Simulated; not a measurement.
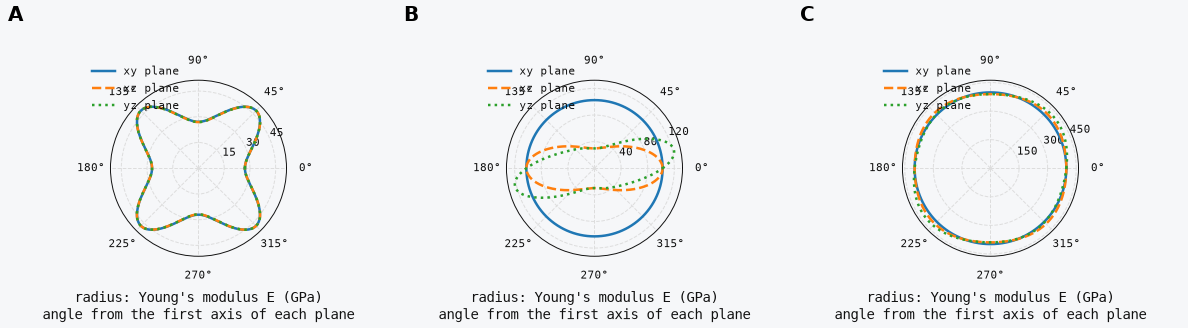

Each panel shows the Young's modulus as a function of direction in the xy, xz and yz planes for one of these solids: Cd₄SeS₃, I-42m (No. 121), 26.9 Å³/atom, ions relaxed; Te₂Pt, P-3m1 (No. 164), 26.0 Å³/atom, ions relaxed; ZrTi₂C₃, P-3m1 (No. 164), 11.1 Å³/atom, ions relaxed.

Method: elastic stress-strain coefficients at zero temperature from small strains of the given cell, Voigt order xx yy zz yz xz xy, Cartesian axes of the cell vectors; plane waves with PAW datasets, Γ-centred k mesh. Level: PBE, no spin polarisation.

Which panel belongs to which solid?

A is Cd₄SeS₃ (E along x, y, z: 27.1, 27.1, 26.9 GPa); B is Te₂Pt (E along x, y, z: 102, 102, 29.8 GPa); C is ZrTi₂C₃ (E along x, y, z: 398, 398, 389 GPa).

For Te₂Pt, limits of the calculation: metal sensitive to the k mesh.

For ZrTi₂C₃, limits of the calculation: metal sensitive to the k mesh.

Cost: 3 timed runs behind this (PBE elastic-constant; inputs of 3 to 8 atoms) took 8.1 to 14 min of wall time each, on 1 to 4 threads of Arm Neoverse V2 or Intel Xeon 6975P-C (Granite Rapids). The hosts were shared with other jobs. The program was a development build.
